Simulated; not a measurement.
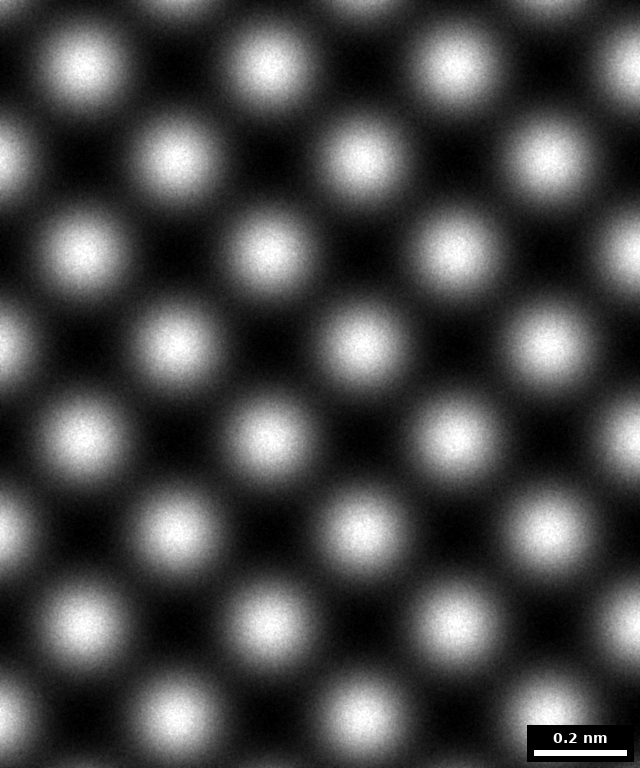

Integrated-DPC-like image of Hg (I4_1/amd, No. 141). Simulated as the projected potential of neutral atoms (B = 0.5 Å²) blurred by a 1.27 Å probe, the thin-sample limit of integrated differential phase contrast. Shot noise was added. Model: coordinates from a relaxation with the program, DFT PBEsol, scalar-relativistic, plane waves, PAW.

```xyz
4
Lattice="5.7589 0.0000 0.0000 0.0000 5.7589 0.0000 0.0000 0.0000 3.0000" Properties=species:S:1:pos:R:3 pbc="T T T"
Hg    0.0000    2.8794    0.7500
Hg    0.0000    0.0000    0.0000
Hg    2.8794    0.0000    2.2500
Hg    2.8794    2.8794    1.5000
```

### Along which zone axis is the crystal seen: [001], [112], [101] or [201]? (Directions equivalent by symmetry count as one.)

[001]. The projected cells are 2.88 × 2.88 Å, 90° for [001]; 1.21 × 2.12 Å, 107° for [112]; 2.66 × 2.88 Å, 90° for [101]; 1.45 × 2.97 Å, 104° for [201], and the image repeats as the [001] one does.

Time and hardware: the PBEsol cell relaxation behind this (2 atoms in its input) took 34 s on one thread (processor not recorded). The program was a development build.
